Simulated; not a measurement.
# TiAl: band-structure calculation

System: TiAl (Pm-3m, 2 atoms in the cell).
Method: DFT r2SCAN, scalar-relativistic, plane waves, PAW, no spin polarisation.

The structure derives from an entry of the Crystallography Open Database. Figures and captions count atoms from 1; the log counts them from 0 in places.

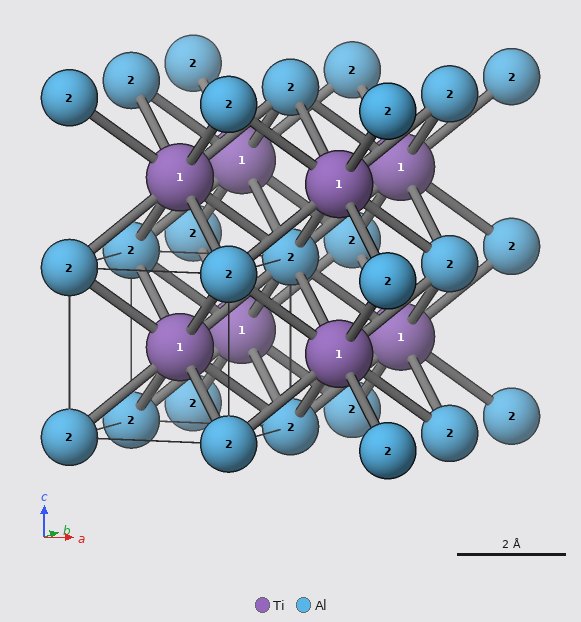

*The structure as given in the input (ball-and-stick view of the cell of the calculation, repeated 2 × 2 × 2, seen slightly off an axis; atoms are numbered from 1 in the order of the input).*

Near neighbours in the crystal (not all of them lie inside the picture): Ti has 8 Al at 2.75 Å; Al has 8 Ti at 2.75 Å.

### Input
```yaml
crystal:
  lattice:
    - [3.1712856882, 0.0, 0.0]
    - [0.0, 3.1712856882, 0.0]
    - [0.0, 0.0, 3.1712856882]
  atoms:
    - { symbol: Ti, position: [0.5, 0.5, 0.5] }
    - { symbol: Al, position: [0.0, 0.0, 0.0] }
basis:
  ecutwfc: 500
kpoints:
  mp_grid: { grid: [14, 14, 14] }
  band_path:
    path:
      - [[0.0, 0.0, 0.0], [0.0, 0.5, 0.0], [0.5, 0.5, 0.0], [0.0, 0.0, 0.0], [0.5, 0.5, 0.5], [0.0, 0.5, 0.0]]
      - [[0.5, 0.5, 0.5], [0.5, 0.5, 0.0]]
    npoints: 14
hamiltonian:
  xc: r2scan
scf:
  occupations: { method: gaussian, width: 0.1 }
  n_extra_bands: 6
output:
  forces: true
  stress: true
  eigenvalues: true
  populations: true
  dos: { projected: true, de: 0.02, nscf_kmesh: { grid: [21, 21, 21] } }
  bader: true
  write_density: true
  write_potential: true
  elf: true
  volumetric_format: npy
```

Run on 1 thread of Intel Xeon @ 2.50GHz (Skylake/Cascade Lake), 32 GiB of memory available, shared host.

Run as:
```bash
dft run input.yaml --threads 1 --pin off --max-ram 2560MiB --backend cpu --events-out ev --progress --plain --runs-dir out
```

### Output
```
scf.n_extra_bands = 6 over 8 filled bands (N_el = 15.0): the run solves 14 bands
Engine: dft, x86_64-unknown-linux-gnu
Pseudopotentials: kind: paw
Pseudopotential: Ti, paw, valence charge 12, recommended cutoff 500 eV (meta_gga), Ti.paw
Pseudopotential: Al, paw, valence charge 3, recommended cutoff 500 eV (meta_gga), Al.paw
Functional definition: r2SCAN
  parameter k0 = 0.174
  parameter k1 = 0.065
  parameter a1 = 4.9479
  exchange = r2scan_x(k0 = k0, k1 = k1, a1 = a1)
  correlation = r2scan_c
Crystal: 2 atoms, lattice volume = 31.894 Å³
Basis set: ecut = 500 eV, 799 PW (Γ), exchange–correlation on 96×96×96 points (64 copies of the dense FFT grid, shifted against one another)
Bands: 14, of which v1, the nominal top of the filled ones, is band 8 counted from 1 (7 counted from 0)
Symmetry: 48 space group operations
Space group: Pm-3m (ITA 221), of the structure as read, at distance tolerance 3.2e-5 Å
k-points: 120 of 2744
Non-local potential: Ti, projectors of the file, l = 0: 3, l = 1: 2, l = 2: 3, l = 3: 1
Non-local potential: Al, projectors of the file, l = 0: 2, l = 1: 2, l = 2: 1
PAW form: soft (Blöchl's): semilocal exchange-correlation on the pseudo side does not see the compensation charge
PAW frozen core: Ti, regenerated for the run's functional (the file was generated under x = pbe(κ = 0.804, μ = 0.2195149727645171), c = pbe(β = 0.06672455060314922))
PAW frozen core: Al, regenerated for the run's functional (the file was generated under x = pbe(κ = 0.804, μ = 0.2195149727645171), c = pbe(β = 0.06672455060314922))
PAW one-centre angular grid: Ti, 590 points (default); XC on 160 Gauss nodes
PAW one-centre angular grid: Al, 302 points (default); XC on 160 Gauss nodes
Initial density: superposition of atomic densities (neutral atoms: chi_scale 0, normalization atom), corrected by the library's trained network
Initial wavefunctions: pseudopotential atomic-orbital guess
Functional: x = r2scan, c = r2scan; τ floored in thin density (d = 2e-4 eV/Å³)
SCF iter   1: F=—  HF=-3045.375353 eV  |F-HF|=—  |Δ(HF+E_count)|=         —  Δρ=9.04e-3  dr2=1.45e-2  dr2_τ=1.80e-2  ethr=1.77e-3  ⟨swp⟩=5.0  Hψ=8179  notcnv=0
preconditioner: auto → none  [metal: Δε(μ)=0.020 eV  Ē_g=7.328 eV  σ=0.100 eV  W_gap=0.11  n_scr=6 (ndim 8)  ℏωp=17.4 eV  f_vac=0.000  D(μ)=2.16/eV (n_scr^D=26)  sad-step TF]
SCF iter   2: F=—  HF=-3045.411229 eV  |F-HF|=—  |Δ(HF+E_count)|=   3.59e-2  Δρ=5.24e-3  dr2=5.58e-3  dr2_τ=2.88e-4  ethr=9.66e-5  ⟨swp⟩=2.0  Hψ=4038  notcnv=0  defer=153
SCF iter   3: F=—  HF=-3045.411622 eV  |F-HF|=—  |Δ(HF+E_count)|=   3.93e-4  Δρ=2.60e-3  dr2=2.03e-3  dr2_τ=7.40e-5  ethr=3.72e-5  ⟨swp⟩=2.0  Hψ=1882  notcnv=0  defer=153
SCF iter   4: F=—  HF=-3045.411438 eV  |F-HF|=—  |Δ(HF+E_count)|=   1.84e-4  Δρ=5.65e-4  dr2=8.45e-5  dr2_τ=1.16e-5  ethr=1.35e-5  ⟨swp⟩=2.9  Hψ=2367  notcnv=0  defer=153
SCF iter   5: F=—  HF=-3045.411436 eV  |F-HF|=—  |Δ(HF+E_count)|=   1.85e-6  Δρ=1.71e-4  dr2=4.29e-6  dr2_τ=1.92e-7  ethr=5.63e-7  ⟨swp⟩=2.5  Hψ=2142  notcnv=0  defer=153
SCF iter   6: F=-3045.411438 eV  HF=-3045.411438 eV  |F-HF|=3.09e-9  |Δ(HF+E_count)|=   2.28e-6  Δρ=9.18e-6  dr2=1.67e-8  dr2_τ=9.03e-10  ethr=6.67e-10  ⟨swp⟩=9.0  Hψ=9701  notcnv=0
SCF 1 converged in 6 iterations: F = -3045.411438 eV  dr2 = 1.67e-8
  greatest PAW one-centre occupation: 1.001 electrons in one spin orbital (limit 2), on the Ti atom at site 0 (counted from 0), in its partial waves of l = 1
NSCF: frozen V_eff on 86 k-points
NSCF: frozen V_eff on 286 k-points
SCF converged after 6 iterations
Free energy (F): -3045.411438 eV
Harris-Foulkes:  -3045.411438 eV  (|F-HF|=3.09e-9)
Internal energy: -3045.401297 eV  (E = F + TS)
E sigma→0 (E₀):  -3045.406368 eV
Entropy (-TS):   -0.010141 eV (-5.071 meV/atom)
Fermi energy:    11.618038 eV
--- Per-component energies (eV) ---
  E_band       = -174.859756
  E_kinetic    = 297.162766
  E_local      = -1014.358385  (includes V_loc(G=0)·N_el)
  E_nonlocal   = 18.019209
  E_hartree    = 431.625683
  E_xc         = -130.321912
  E_vxc        = -164.779203  (∫ρ·V_xc dr)
  E_paw        = -1530.569233  (= ΣΔE_a)
  E_vpaw       = -184.474188  (= ΣTr[D̂ρ^β])
  E_aug_tail   = 0.000092  (compensation charges beyond the density's cutoff)
  E_vtau       = 10.317452  (kinetic-family band-sum trace: ∫τ·v_τ [+ j·A + Jᵃ·Aᵃ] dr)
  E_ewald      = -1116.645952
  E_core_change = -0.313565  (= ΣΔE_core)
  E_smearing   = -0.010141  (= −TS)
  E_closure    = 0.000000  (closes the sum)
  Σ components = -3045.411438   (vs F -3045.411438, Δ=0.00e0)
--- Forces (eV/Å), atoms counted from 1 ---
  atom   1  Ti     0.00000000    -0.00000000    -0.00000000
  atom   2  Al     0.00000000     0.00000000    -0.00000000
  max |Σ_I F_I| component: 2.01e-29 eV/Å
--- Stress (GPa, compression-positive) ---
       -0.000316      -0.000000       0.000000
        0.000000      -0.000316       0.000000
        0.000000       0.000000      -0.000316
  P = ⅓ Tr σ = -0.0003 GPa (-0.003 kbar)
--- Band table (eV; the first three rows and the last of 120) ---
  k-point 0: bands = ["-47.6819", "-22.8232", "-22.8232", "-22.8232", "1.6872", "9.9633", "9.9633", "13.6632", "13.6632", "13.6632", "16.2643", "16.2643", "16.2643", "20.7013"]
  k-point 1: bands = ["-47.6811", "-22.8326", "-22.8224", "-22.8224", "1.7738", "9.9168", "10.0032", "13.5051", "13.5051", "13.6736", "15.8952", "16.4848", "16.4848", "20.5885"]
  k-point 2: bands = ["-47.6788", "-22.8591", "-22.8201", "-22.8201", "2.0309", "9.7291", "10.1184", "13.1470", "13.1470", "13.7027", "15.1875", "17.0324", "17.0324", "20.2682"]
  k-point 119: bands = ["-47.6340", "-22.9618", "-22.9618", "-22.9618", "8.3115", "8.3115", "8.3115", "12.5771", "14.5038", "14.5038", "14.5038", "14.5141", "14.5141", "18.4966"]
--- Löwdin populations: 2 sites ---
  site symbol       q [e]
     0     Ti     11.4884
     1     Al      3.4035
  spilling = 0.007208 (of n_electrons = 15.000000)
--- Bader charges: 2 sites ---
  site symbol  charge [e]  shift [e]
     0     Ti      0.7139     0.0031
     1     Al     -0.7139     0.0031
  estimated error of the sums over rays = 5.5e-4 e
```

### File populations.tsv
```
# site	symbol	l	j	q
# orbitals = lowdin
# n_electrons = 15.000000
# spilling = 0.007208
0	Ti	0_3S	-	1.856064
0	Ti	0_4S	-	0.560940
0	Ti	1_3P	-	5.983425
0	Ti	2_3D	-	3.087924
1	Al	0_3S	-	0.955851
1	Al	1_3P	-	2.447674
```

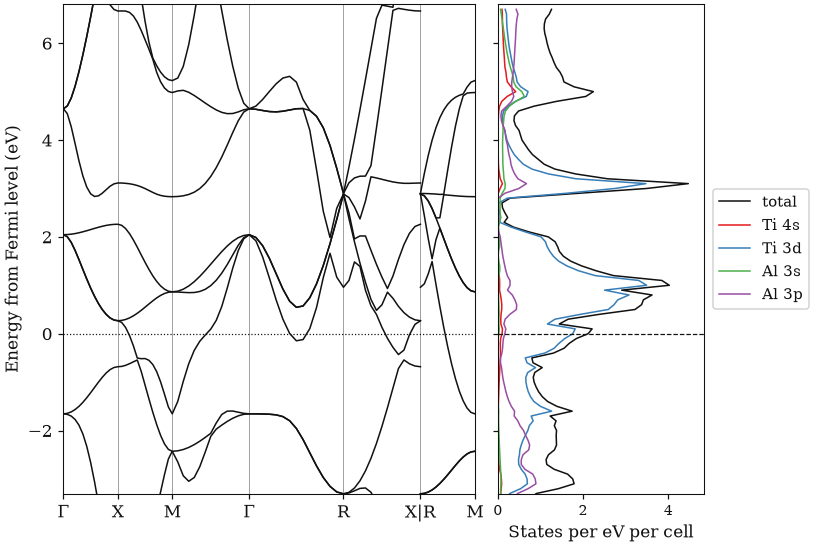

*Band structure along Γ–X–M–Γ–R–X|R–M and density of states (projected on Löwdin-orthogonalised atomic shells), with energies from the Fermi level.*

Bands cross the Fermi level: a metal at this level of theory.

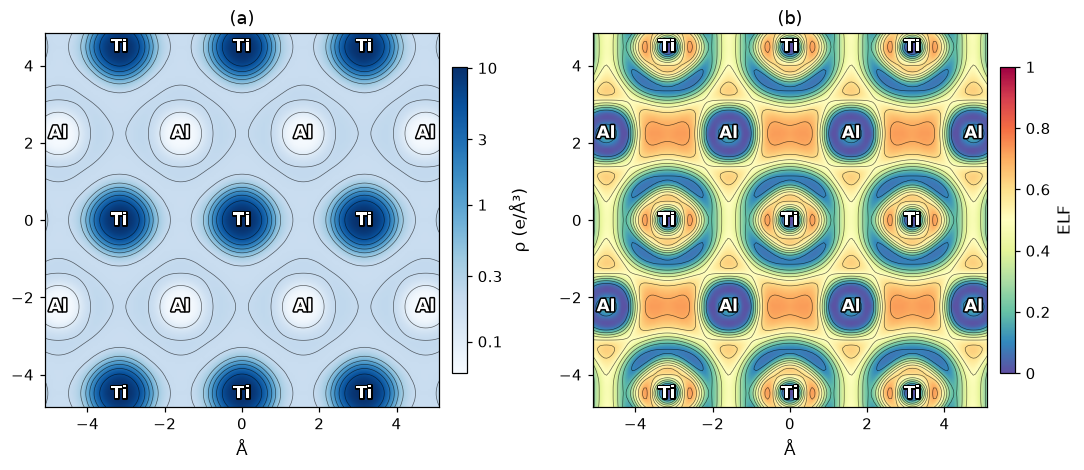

*(a) valence electron density; (b) ELF on the (011) plane of the conventional cell.*

The section cuts through Ti and Al sites. Ti–Al (2.75 Å): ρ is about 0.2 e/Å³ halfway; the ELF is about 0.25 at the midpoint; no shared electron pair. Away from the nuclei the density in this plane falls to 0.19 e/Å³ at its lowest. The strong features right at Ti lie inside the PAW spheres (semicore, d or f shells) and say nothing about bonding. The plotted fields are those of the smooth pseudo-waves, so they aren't physical inside the PAW spheres.

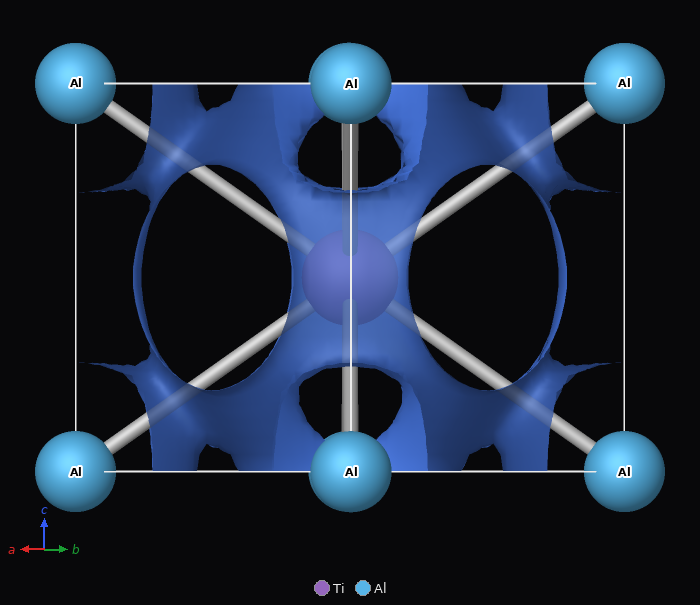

*Isosurface of the ELF at 0.6 (blue), seen at an oblique angle. Only the valence region is drawn (cores and ρ < 0.01 e/Å³ removed). Sticks mark near contacts. The outline is the cell set on symmetry axes.*

Along the contacts the grid gives the following. Ti–Al (2.75 Å): the ELF is about 0.25 at the midpoint (no localised pair between them).

### Summary

```json
{"quantity": "outcome", "value": "converged"}
{"quantity": "space group (tolerance 0.01 Å)", "value": "Pm-3m (221)"}
{"quantity": "electrons treated", "value": "15"}
{"quantity": "free energy", "value": "−3045.4114 eV"}
{"quantity": "Fermi energy", "value": "11.618 eV"}
{"quantity": "gap on the k-point mesh", "value": "none (metallic)"}
{"quantity": "pressure", "value": "0.00 GPa"}
{"quantity": "largest force (length of the vector)", "value": "under 0.001 eV/Å"}
{"quantity": "wall time", "value": "30 s"}
{"quantity": "peak memory", "value": "0.48 GiB"}
```
